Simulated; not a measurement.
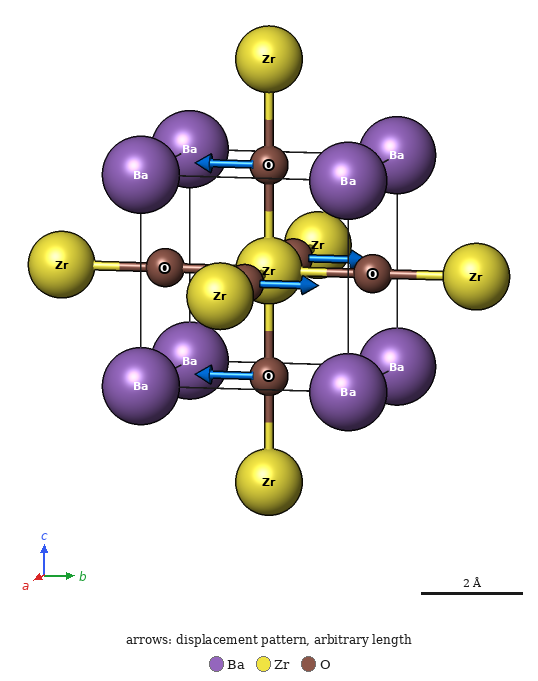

One vibrational mode of a crystal of BaZrO3 at the zone centre. The blue arrows give the relative displacements of the atoms. The picture is a ball-and-stick view of the cell of the calculation, seen slightly off an axis. Only the shorter bonds are drawn.

The calculation used DFT PBE, scalar-relativistic, plane waves, PAW.

Input file:
```yaml
crystal:
  lattice:
    - [4.2271626325, 0.0, 0.0]
    - [0.0, 4.2271626325, 0.0]
    - [0.0, 0.0, 4.2271626325]
  atoms:
    - { symbol: Ba, position: [0.0, 0.0, 0.0] }
    - { symbol: Zr, position: [0.5, 0.5, 0.5] }
    - { symbol: O, position: [0.0, 0.5, 0.5] }
    - { symbol: O, position: [0.5, 0.0, 0.5] }
    - { symbol: O, position: [0.5, 0.5, 0.0] }
basis:
  ecutwfc: 420
kpoints:
  mp_grid: { grid: [6, 6, 6] }
hamiltonian:
  xc: pbe
scf:
  occupations: { method: fixed }
output:
  eigenvalues: true
phonons:
  method: dfpt
  dielectric: true
  rigid_motions: translations
  eigenvectors: true
```

Command:
```bash
dft run input.yaml --threads 2 --pin off --max-ram 6144MiB --backend cpu --events-out ev --progress --plain --runs-dir out
```

Frequencies are those without the non-analytic (LO–TO) term.

> What mode is this, and where does it lie in the spectrum?

This is the T₂u mode (triply degenerate; one member of the set is drawn) at 23.1 meV, optical level 3 of 4, counted from below, silent by symmetry (neither infrared- nor Raman-active). The Ba and Zr atoms stay at rest; atoms of one kind move against one another, with no net shift of their sublattice.

The PBE phonon run behind this took 59 s of wall time on 2 threads of Intel Xeon Platinum 8259CL (Skylake/Cascade Lake), with a peak memory of 1 GiB. The host was shared, so the time is rough. The program was a development build.
